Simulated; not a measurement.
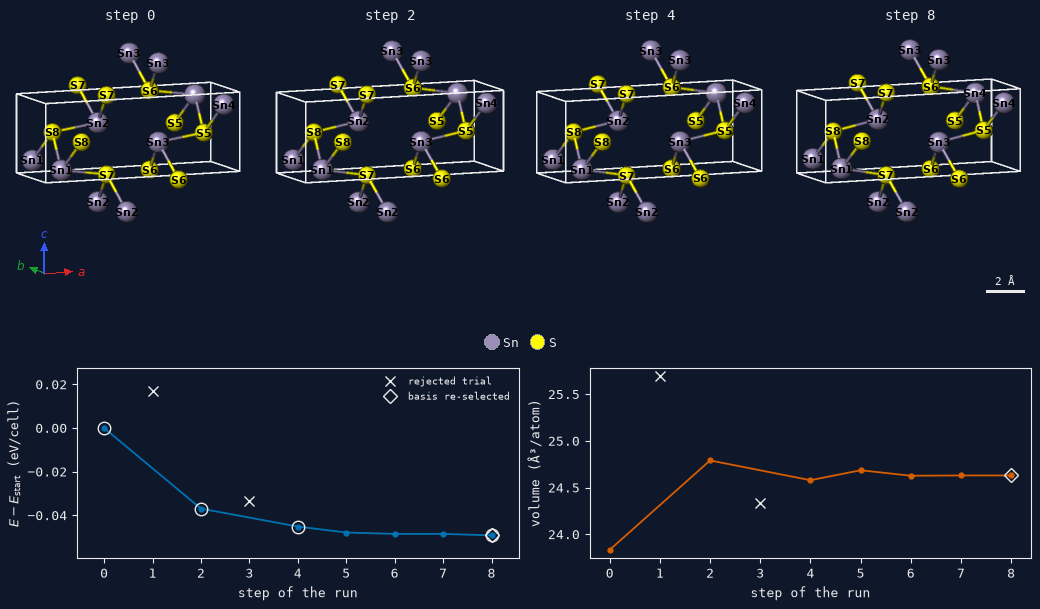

Frames of a relaxation of crystalline SnS (built on the measured structure type), marked on the history of the run. Style: ball-and-stick. Shown: the cell of the calculation, slightly off an axis.

Level of theory: DFT, r2SCAN+rVV10, plane waves, PAW.

The input:
```yaml
crystal:
  lattice:
    - [11.1924200451, 0.0, 0.0]
    - [0.0, 4.0034842498, 0.0]
    - [0.0, 0.0, 4.2553827389]
  atoms:
    - { symbol: Sn, position: [0.1188062245, 0.25, 0.1094060694] }
    - { symbol: Sn, position: [0.3811937755, 0.75, 0.6094060694] }
    - { symbol: Sn, position: [0.6188062245, 0.25, 0.3905939306] }
    - { symbol: Sn, position: [0.8811937755, 0.75, 0.8905939306] }
    - { symbol: S, position: [0.8521793281, 0.25, 0.4775580052] }
    - { symbol: S, position: [0.6478206719, 0.75, 0.9775580052] }
    - { symbol: S, position: [0.3521793281, 0.25, 0.0224419948] }
    - { symbol: S, position: [0.1478206719, 0.75, 0.5224419948] }
kpoints:
  mp_grid: { grid: [2, 6, 6] }
hamiltonian:
  xc: r2scan
  dispersion: rvv10
scf:
  occupations: { method: fermi_dirac, width: 0.02 }
relax:
  f_tol: 0.005
  cell: {}
```

Launched with:
```bash
dft run input.yaml --threads 4 --pin off --max-ram 7372MiB --backend cpu --events-out ev --progress --plain --runs-dir out
```

> What happens along the run?

The largest moves relative to the cell, 0.073 Å, are those of Sn1, Sn2, Sn3 and Sn4. Sn3 goes along −c. By element the largest moves are Sn 0.073 Å, S 0.052 Å. The drawn cell changes as follows: a 11.192 → 11.218 Å (+0.2 %), b 4.003 → 3.962 Å (−1.0 %), c 4.255 → 4.433 Å (+4.2 %); the volume changes by +3.3 %. Near-neighbour distances that change, for instance: Sn1–S8 2.684 → 2.644 Å, Sn1–S7 2.638 → 2.632 Å. Among the angles between lasting bonds that change: Sn1–S7–Sn2 102.2° → 104.7°. The space group stays Pnma (No. 62). The energy falls by 49.2 meV per cell of the calculation in 5 accepted moves (8 points after the start). Largest force component: 0.14 eV/Å at the start, 0.00047 eV/Å at the end. Pressure: 0.20 GPa at the start and 0.00 GPa at the end. The line search rejected the trial steps at points 1, 3 of the run, counted from 0. The SCF was repeated once at an unchanged geometry on a basis and grid sized afresh for the cell, which shifted the energy by 0.7 meV per cell of the calculation at most. Energy changes below include the shifts from bases selected anew. From step 0 to 2: S atoms move most (0.07 Å), volume +4.0 %, energy −36.9 meV per cell of the calculation. From step 2 to 4: Sn atoms move most (0.02 Å), volume −0.9 %, energy −8.2 meV per cell of the calculation. From step 4 to 8: Sn atoms move most (0.05 Å), volume +0.2 %, energy −4.0 meV per cell of the calculation.

The r2SCAN+rVV10 relaxation behind this (8 atoms in its input) took 1.7 min on 4 threads of Intel Xeon Platinum 8488C (Sapphire Rapids), with a peak memory of 1.4 GiB. The host was shared, so the time is rough. The program was a development build.
